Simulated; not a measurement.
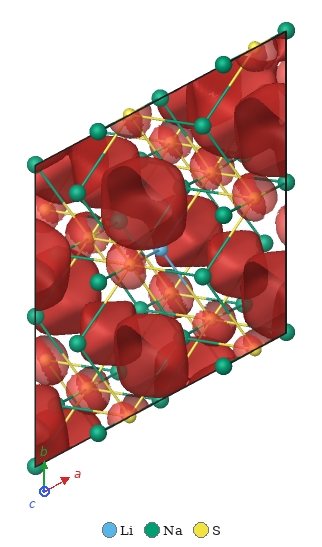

The picture shows: Li on a sodium site in Na2S (36-site supercell, charge −1 at the neutral defect's positions). Change of density from the neutral defect, for each electron added, positive where density is gained: red surfaces at +0.002, none at −0.002 1/Å³, in the supercell (defect at the centre) seen along the c axis (the regions close to the nuclei are left out). Cores are masked to 0.8 Å (Li), 1.0 Å (Na) and 0.7 Å (S).

Host space group Fm-3m; k mesh 2×2×2, Gaussian smearing of 0.05 eV; spin-polarised; the charge is compensated by a uniform background, with no correction for the cell's size. Periodic copies of the defect are only 9.3 Å apart, so its states may overlap. The defect started at one place with small seeded moments; other sites and spin states weren't tried.

The calculation used DFT PBE, scalar-relativistic, plane waves, PAW.

In a PAW calculation such maps are meaningful between the atoms, not at the nuclei.

Where does the charge come from or go?

Answer. The map is the change of the whole density, so it holds the host's screening as well as the carrier: under 10 % of it stands above the even share that like atoms far from the site hold, and about 25 % lies on the five atoms within 2.8 Å of the site, out of 36. The largest shares are on one S atom 7.1 Å from the site (under 10 %), four S atoms 2.8 Å from the site (25 % together) and seven S atoms 5.4 Å from the site (45 % together).
- Shares are sums over atomic cells sized by the Bader volumes.
- Neither charge state keeps a moment in this calculation; in the one with an odd electron count both spins share partly filled bands, which isn't shown to be the ground state.
- The charged cell has no gap at its Fermi level and the moment changes by less than the charge: the charge is exchanged largely with partly filled bands or levels, so in this small cell it isn't a clean charge state of the defect, whatever the isolated defect does.

Run times: 3.7 min (charged defect), 21 s (perfect supercell) and 3.6 min (neutral defect), on 4 threads of Intel(R) Xeon(R) Platinum 8259CL CPU @ 2.50GHz (Skylake/Cascade Lake), with other jobs on the host.
